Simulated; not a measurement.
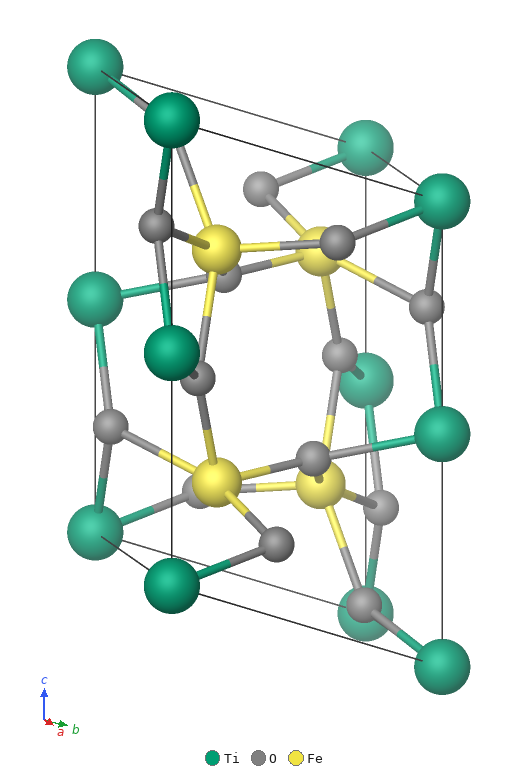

The figure gives a ball-and-stick picture of the atoms, viewed slightly off an axis. Lines trace the edges of the cell (the run's own, in a reduced setting).

```cif
data_structure
_symmetry_space_group_name_H-M 'P 1'
_symmetry_Int_Tables_number 1
_cell_length_a 5.0099
_cell_length_b 5.6133
_cell_length_c 6.9862
_cell_angle_alpha 108.617
_cell_angle_beta 90.000
_cell_angle_gamma 116.504
_cell_volume 164.25
loop_
_atom_site_label
_atom_site_type_symbol
_atom_site_fract_x
_atom_site_fract_y
_atom_site_fract_z
_atom_site_occupancy
Ti1 Ti 0.00000 0.00000 0.00000 1
Ti2 Ti 0.00000 0.00000 0.50000 1
O1 O 0.79840 0.00000 0.75000 1
O2 O 0.20160 0.00000 0.25000 1
Fe1 Fe 0.36500 0.73020 0.27270 1
Fe2 Fe 0.63480 0.26980 0.22730 1
Fe3 Fe 0.63500 0.26980 0.72730 1
Fe4 Fe 0.36520 0.73020 0.77270 1
O3 O 0.25720 0.83180 0.55440 1
O4 O 0.42540 0.16820 0.94560 1
O5 O 0.74280 0.16820 0.44560 1
O6 O 0.57460 0.83180 0.05440 1
O7 O 0.03230 0.37800 0.15830 1
O8 O 0.65430 0.62200 0.34170 1
O9 O 0.96770 0.62200 0.84170 1
O10 O 0.34570 0.37800 0.65830 1
```

Calculation details: DFT, PAW plane waves, PBE+U; a basis cut at 420 eV, k-points about 0.36 Å⁻¹ apart, Fermi-Dirac smearing of 0.1 eV, U_eff = 5.37 eV on Ti d, U_eff = 5.32 eV on O p, collinear spins.

Predict the magnetic state of this cell.

Answer. In the lowest state found: antiferromagnetic (within this cell). Site moments: 2 Fe +3.6 μB and 2 Fe −3.6 μB. The net spin moment of the whole cell is 0.0 μB.

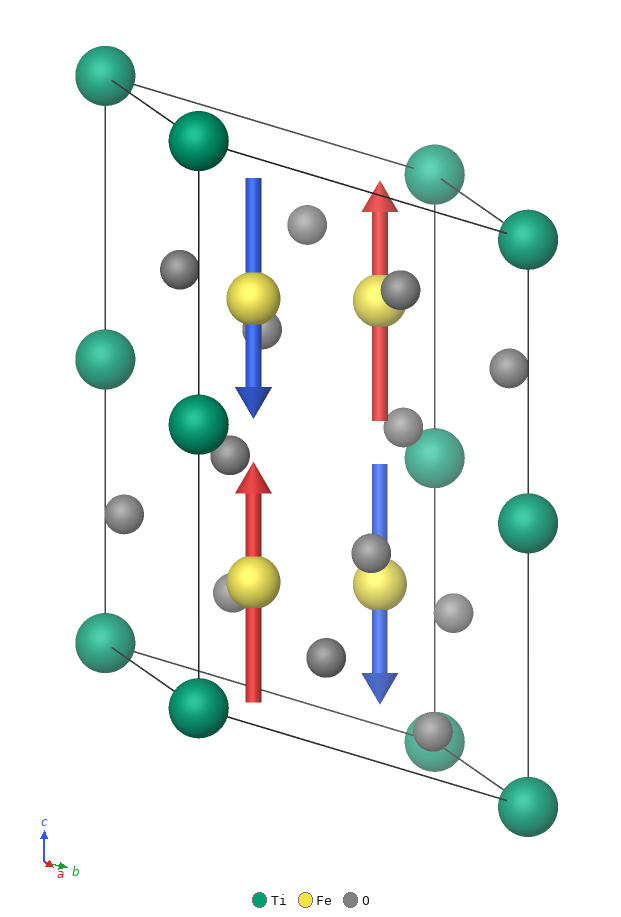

Arrows are the site magnetic moments above 0.25 μB (those induced on non-metal atoms are left out); longer means larger, and red and blue are up and down (without spin-orbit coupling the axis itself is arbitrary).

Shown is a structure as deposited in the Crystallography Open Database, scaled to 98.4 % of the listed volume, as it stood before any relaxation. It was run through an electronic-structure code as a DFT input.

At this level of theory the cell isn't at rest (compressed, at 7 GPa and force components up to 1.1 eV/Å), so its distances can differ from those at equilibrium, the more so the softer the solid, and its magnetic state may change on relaxation.

The run behind this (16 atoms in its input) took 2.1 min (wall time) on 2 threads (processor not recorded). The program was a development build.
